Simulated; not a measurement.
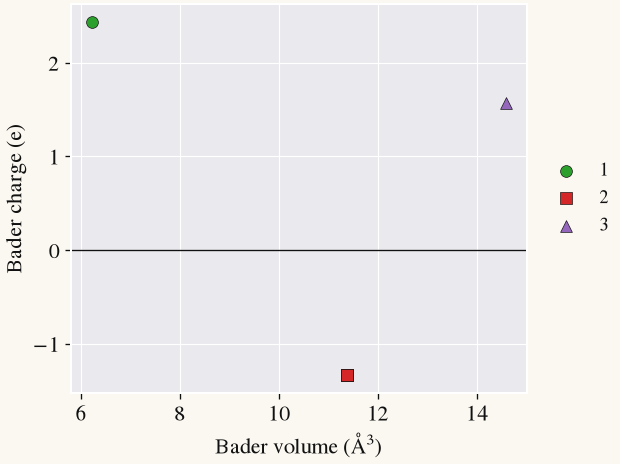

Bader charges of the atoms (positive: electrons lost), against the volumes of their basins.

Structure: SrGeO₃, space group Pm-3m (No. 221), 5 atoms in the cell, a database entry, rescaled; a = 3.80 Å, b = 3.80 Å, c = 3.80 Å, α = 90.00°, β = 90.00°, γ = 90.00°.

Method: DFT with PBEsol, PAW plane waves, spin-orbit coupling, 7×7×7 k mesh.

### Which number is which element?

1 is Ge; 2 is O; 3 is Sr. The Bader charges are Ge +2.43 e, Sr +1.57 e and O −1.33 e.

Timing: the run behind this (5 atoms in its input) took 30 s (wall time) on 2 threads (processor not recorded). The program was a development build.
